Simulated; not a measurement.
# Single-point calculation, with input and output: Ti6CO (part 1 of 2)

The run: single-point calculation of Ti6CO (slab, 8 atoms in the cell). Method and program: DFT PBE, scalar-relativistic, plane waves, PAW, PAW set soft_1, no spin polarisation.

The structure derives from an entry of the Crystallography Open Database. Figures and captions count atoms from 1; the log counts them from 0 in places.

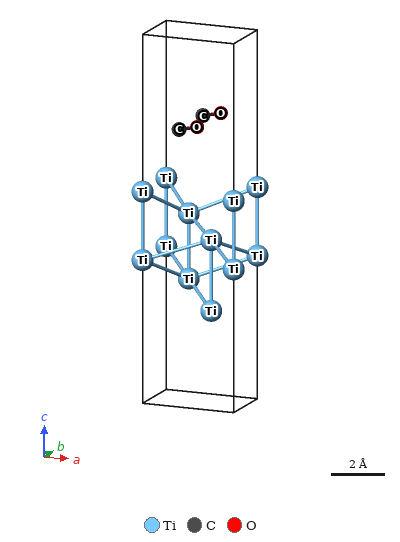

Fig. 1: The structure (ball-and-stick view of the cell of the calculation, with the vacuum cut short, seen slightly off an axis). An atom can appear more than once, as a periodic image.

The input
```yaml
crystal:
  lattice:
    - [4.6037402164, 0.0, 0.0]
    - [-2.3018701082, 3.9869559799, 0.0]
    - [0.0, 0.0, 22.4968206792]
  atoms:
    - { symbol: Ti, position: [0.6666666667, 0.3333333333, 0.1778029019] }
    - { symbol: Ti, position: [0.3333333333, 0.6666666667, 0.2195747837] }
    - { symbol: Ti, position: [0.0, 0.0, 0.2613466656] }
    - { symbol: Ti, position: [0.6666666667, 0.3333333333, 0.2980472718] }
    - { symbol: Ti, position: [0.3333333333, 0.6666666667, 0.3304570052] }
    - { symbol: Ti, position: [0.0, 0.0, 0.3776898434] }
    - { symbol: C, position: [0.4347873412, 0.8695746824, 0.4932617296] }
    - { symbol: O, position: [0.5652126588, 1.1304253176, 0.4932617296] }
basis:
  ecutwfc: 420
kpoints:
  mp_grid: { grid: [6, 6, 1] }
hamiltonian:
  xc: pbe
  pseudopotentials: { kind: paw, paw: { folder: soft_1 } }
scf:
  occupations: { method: gaussian, width: 0.1 }
output:
  forces: true
  eigenvalues: true
  write_density: true
  write_potential: true
  elf: true
  volumetric_format: npy
efield:
  axis: 3
  dipole_correction: true
  ramp_width: 0.04
```

Run on 1 thread of Arm Neoverse V1, 24 GiB of memory available, shared host.

Run as:
```bash
dft run input.yaml --threads 1 --pin off --max-ram 3072MiB --backend cpu --events-out ev --progress --plain --runs-dir out
```

The program's output
```
Engine: dft, aarch64-unknown-linux-gnu
Pseudopotentials: kind: paw
Pseudopotential: Ti, paw, valence charge 12, recommended cutoff 420 eV (normal), [file]
Pseudopotential: C, paw, valence charge 4, recommended cutoff 420 eV (normal), [file]
Pseudopotential: O, paw, valence charge 6, recommended cutoff 420 eV (normal), [file]
Functional definition: PBE
  parameter kappa = 0.804
  parameter beta = 0.06672455060314922
  exchange = pbe_x(kappa = kappa, mu = beta*pi^2/3)
  correlation = pbe_c(beta = beta)
Crystal: 8 atoms, lattice volume = 412.927 Å³
Basis set: ecut = 420 eV, 8133 PW (Γ), exchange–correlation on 64×64×320 points (8 copies of the dense FFT grid, shifted against one another)
Bands: 50, of which v1, the nominal top of the filled ones, is band 41 counted from 1 (40 counted from 0)
Symmetry: 2 space group operations
Space group: Cm (ITA 8), of the structure as read, at distance tolerance 7.4e-5 Å
k-points: 13 of 36 (time reversal used)
Non-local potential: Ti, projectors of the file, l = 0: 3, l = 1: 2, l = 2: 3, l = 3: 1
Non-local potential: C, projectors of the file, l = 0: 2, l = 1: 2, l = 2: 1
Non-local potential: O, projectors of the file, l = 0: 2, l = 1: 2, l = 2: 1
PAW form: soft (Blöchl's): semilocal exchange-correlation on the pseudo side does not see the compensation charge
PAW one-centre angular grid: Ti, 590 points (default); XC on 64 Gauss nodes
PAW one-centre angular grid: C, 110 points (default); XC on 64 Gauss nodes
PAW one-centre angular grid: O, 110 points (default); XC on 64 Gauss nodes
Initial density: superposition of atomic densities (neutral atoms: chi_scale 0, normalization atom)
Initial wavefunctions: pseudopotential atomic-orbital guess
Functional: x = pbe(κ = 0.804, μ = 0.2195149727645171), c = pbe(β = 0.06672455060314922)
SCF iter   1: F=—  HF=-15819.554374 eV  |F-HF|=—  |Δ(HF+E_count)|=         —  Δρ=7.20e-2  dr2=1.03e2  ethr=3.10e-3  p=0.000 e·Å  D=5.04e-7 V/Å  ΔV_dip=-0.00 eV  dr2_dipole=7.44e-2  V_vac-E_F(+/−)=8.05/8.05 eV  ⟨swp⟩=8.2  Hψ=3104  notcnv=0
efield: sawtooth ramp at fractional position 0.8155 (placed from the atoms, in the widest stretch of the axis that holds none; the zero of the levels goes with the place), width 0.0400; the density the first Hamiltonian is built on has a dipole p = 0.000 e·Å; the dipole correction subtracts the counter field D = 5.04e-7 V/Å, which shifts the + side's vacuum level by -0.00 eV against the − side's; the planar-averaged density in the ramp window peaks in size at 1.8e-6 e/Å³
preconditioner: auto → LDOS  [metal: Δε(μ)=0.022 eV  Ē_g=4.212 eV  σ=0.100 eV  W_gap=0.12  n_scr=68 (ndim 8)  ℏωp=10.3 eV  f_vac=0.553  D(μ)=14.94/eV (n_scr^D=108)  β→1.0]
SCF iter   2: F=—  HF=-15813.791831 eV  |F-HF|=—  |Δ(HF+E_count)|=    5.76e0  Δρ=9.00e-2  dr2=1.18e2  ethr=3.10e-3  p=0.086 e·Å  D=3.75e-2 V/Å  ΔV_dip=-0.84 eV  dr2_dipole=3.47e0  V_vac-E_F(+/−)=1.27/2.11 eV  ⟨swp⟩=8.5  Hψ=2928  notcnv=0  defer=29
SCF iter   3: F=—  HF=-15808.894204 eV  |F-HF|=—  |Δ(HF+E_count)|=    4.90e0  Δρ=2.31e-2  dr2=7.75e0  ethr=3.10e-3  p=0.053 e·Å  D=2.34e-2 V/Å  ΔV_dip=-0.53 eV  dr2_dipole=1.72e-3  V_vac-E_F(+/−)=4.05/4.57 eV  ⟨swp⟩=7.0  Hψ=1967  notcnv=0  defer=18
SCF iter   4: F=—  HF=-15808.615206 eV  |F-HF|=—  |Δ(HF+E_count)|=   2.79e-1  Δρ=1.05e-2  dr2=1.30e0  ethr=3.10e-3  p=0.024 e·Å  D=1.04e-2 V/Å  ΔV_dip=-0.23 eV  dr2_dipole=8.82e-3  V_vac-E_F(+/−)=3.56/3.79 eV  ⟨swp⟩=4.4  Hψ=1017  notcnv=0  defer=17
SCF iter   5: F=—  HF=-15808.567553 eV  |F-HF|=—  |Δ(HF+E_count)|=   4.77e-2  Δρ=4.95e-3  dr2=2.03e-1  ethr=1.59e-3  p=0.036 e·Å  D=1.57e-2 V/Å  ΔV_dip=-0.35 eV  dr2_dipole=2.89e-4  V_vac-E_F(+/−)=3.19/3.55 eV  ⟨swp⟩=2.8  Hψ=1082  notcnv=0  defer=17
SCF iter   6: F=—  HF=-15808.568559 eV  |F-HF|=—  |Δ(HF+E_count)|=   1.01e-3  Δρ=2.13e-3  dr2=3.25e-2  ethr=2.48e-4  p=0.030 e·Å  D=1.32e-2 V/Å  ΔV_dip=-0.30 eV  dr2_dipole=5.88e-5  V_vac-E_F(+/−)=3.18/3.48 eV  ⟨swp⟩=2.0  Hψ=840  notcnv=0  defer=17
SCF iter   7: F=—  HF=-15808.568823 eV  |F-HF|=—  |Δ(HF+E_count)|=   2.64e-4  Δρ=1.17e-3  dr2=1.56e-2  ethr=3.97e-5  p=0.026 e·Å  D=1.13e-2 V/Å  ΔV_dip=-0.25 eV  dr2_dipole=1.68e-8  V_vac-E_F(+/−)=3.22/3.48 eV  ⟨swp⟩=2.0  Hψ=768  notcnv=0  defer=17
SCF iter   8: F=—  HF=-15808.568343 eV  |F-HF|=—  |Δ(HF+E_count)|=   4.80e-4  Δρ=2.37e-4  dr2=8.68e-4  ethr=1.90e-5  p=0.024 e·Å  D=1.05e-2 V/Å  ΔV_dip=-0.24 eV  dr2_dipole=2.72e-5  V_vac-E_F(+/−)=3.21/3.44 eV  ⟨swp⟩=2.0  Hψ=799  notcnv=0  defer=17
SCF iter   9: F=—  HF=-15808.568399 eV  |F-HF|=—  |Δ(HF+E_count)|=   5.57e-5  Δρ=1.03e-4  dr2=5.46e-5  ethr=1.06e-6  p=0.023 e·Å  D=9.92e-3 V/Å  ΔV_dip=-0.22 eV  dr2_dipole=3.95e-11  V_vac-E_F(+/−)=3.23/3.45 eV  ⟨swp⟩=2.5  Hψ=865  notcnv=0  defer=17
SCF iter  10: F=—  HF=-15808.568533 eV  |F-HF|=—  |Δ(HF+E_count)|=   1.34e-4  Δρ=4.34e-5  dr2=7.71e-6  ethr=6.66e-8  p=0.022 e·Å  D=9.82e-3 V/Å  ΔV_dip=-0.22 eV  dr2_dipole=7.63e-7  V_vac-E_F(+/−)=3.23/3.45 eV  ⟨swp⟩=2.8  Hψ=825  notcnv=0  defer=17
SCF iter  11: F=—  HF=-15808.568544 eV  |F-HF|=—  |Δ(HF+E_count)|=   1.10e-5  Δρ=2.53e-5  dr2=3.55e-6  ethr=9.40e-9  p=0.023 e·Å  D=9.88e-3 V/Å  ΔV_dip=-0.22 eV  dr2_dipole=1.64e-7  V_vac-E_F(+/−)=3.23/3.45 eV  ⟨swp⟩=2.1  Hψ=840  notcnv=0  defer=17
SCF iter  12: F=—  HF=-15808.568546 eV  |F-HF|=—  |Δ(HF+E_count)|=   2.88e-6  Δρ=1.14e-5  dr2=6.86e-7  ethr=4.33e-9  p=0.023 e·Å  D=9.88e-3 V/Å  ΔV_dip=-0.22 eV  dr2_dipole=9.56e-8  V_vac-E_F(+/−)=3.23/3.45 eV  ⟨swp⟩=2.0  Hψ=764  notcnv=0  defer=17
SCF iter  13: F=—  HF=-15808.568548 eV  |F-HF|=—  |Δ(HF+E_count)|=   1.25e-6  Δρ=6.72e-6  dr2=1.39e-7  ethr=8.37e-10  p=0.023 e·Å  D=9.88e-3 V/Å  ΔV_dip=-0.22 eV  dr2_dipole=9.51e-11  V_vac-E_F(+/−)=3.23/3.45 eV  ⟨swp⟩=2.0  Hψ=793  notcnv=0  defer=17
SCF iter  14: F=-15808.568549 eV  HF=-15808.568549 eV  |F-HF|=3.34e-7  |Δ(HF+E_count)|=   1.08e-6  Δρ=3.12e-6  dr2=4.16e-8  ethr=1.22e-10  p=0.023 e·Å  D=9.88e-3 V/Å  ΔV_dip=-0.22 eV  dr2_dipole=1.65e-12  V_vac-E_F(+/−)=3.23/3.45 eV  ⟨swp⟩=34.3  Hψ=6028  notcnv=0
SCF 1 converged in 14 iterations: F = -15808.568549 eV  dr2 = 4.16e-8
  greatest PAW one-centre occupation: 0.999 electrons in one spin orbital (limit 2), on the Ti atom at site 3 (counted from 0), in its partial waves of l = 0
```

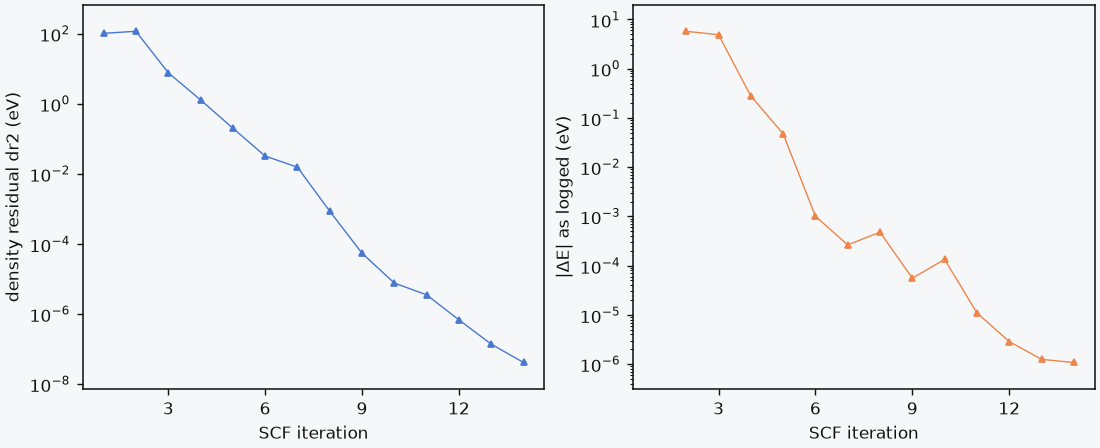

Fig. 2: Convergence of the self-consistent field: density residual dr2 and size of the energy change against the SCF iteration. The residual falls almost steadily, with no more than small rises.

```
WARN: The output density's exchange-correlation potential varies sharply where the density is thin. Do not read a vacuum level from v_tot or v_xc, or from such a field of the output density. On a cell that repeats whose density bears no net charge and no dipole along the vacuum's axis use v_es (v_loc + v_h of the components); under efield.dipole_correction with no amplitude use v_es + v_field, which holds any external_charges[].barrier, or the levels of the report's work_function block, which leave it out; under a non-zero efield.amplitude the vacuum is tilted and has no level; on a cell that repeats and bears such a dipole with no correction it is tilted too, and efield.dipole_correction with no amplitude gives each side of its ramp a level where efield: is served; in a cell that repeats whose density bears a net charge (total_charge, or a fill off its count) it is curved and has none; of a slab under crystal.periodic whose density bears no net charge use v_es, which has a level on each side, short of where the two are joined; of another it falls or rises all the way out and has none; of a slab beside external_charges read slab_vacuum_level instead, which it has where they leave it neutral. The grid or the basis barely resolves most such structure, and the values can differ between equally converged runs; as a rule a tighter scf.convergence.dr2_threshold does not remove it. Where the density itself ripples (under the LDA too) a higher basis.ecutwfc lessens it. The files hold the spikes' plane waves up to the density's cutoff. Files: v_tot_of_output_density and the like, and their columns of v_z.tsv (output.write_potential); v_xc_of_output_density and the like, and their columns of v_comp_z.tsv (output.write_potential_components). Measured: with its Gaussian average of σ = 0.25 Å subtracted twice, the exchange-correlation potential is over 0.1 eV at 181 of the grid points where the equally averaged density (valence and model cores) is under 1e-3 e/Å³, and 0.537 eV at the most among them, at an averaged density of 8.4e-4 e/Å³. The input density's (outcome.potential() and, of a run that writes arrays, v_tot and v_xc) is over 0.1 eV, so measured, at 3420 points of its own thin density, 0.543 eV at the most. See output.write_potential in the manual, Limitations
SCF converged after 14 iterations
Free energy (F): -15808.568549 eV
Harris-Foulkes:  -15808.568549 eV  (|F-HF|=3.34e-7)
Internal energy: -15808.501977 eV  (E = F + TS)
E sigma→0 (E₀):  -15808.535263 eV
Entropy (-TS):   -0.066572 eV (-8.321 meV/atom)
Fermi energy:    1.371091 eV
Dipole field:    D = 0.009879 V/Å  (p = 0.022544 e·Å, saw-weighted, corrected)
Work function:   Φ+ = 3.2296 eV   Φ− = 3.4519 eV
Levels:          The Fermi level and band energies are counted from a zero that moves with the ramp; work functions are not
```

The PBE single point behind this (8 atoms in its input) took 51 s on one thread of Arm Neoverse V1. The machine was shared with other jobs. The program was a development build.
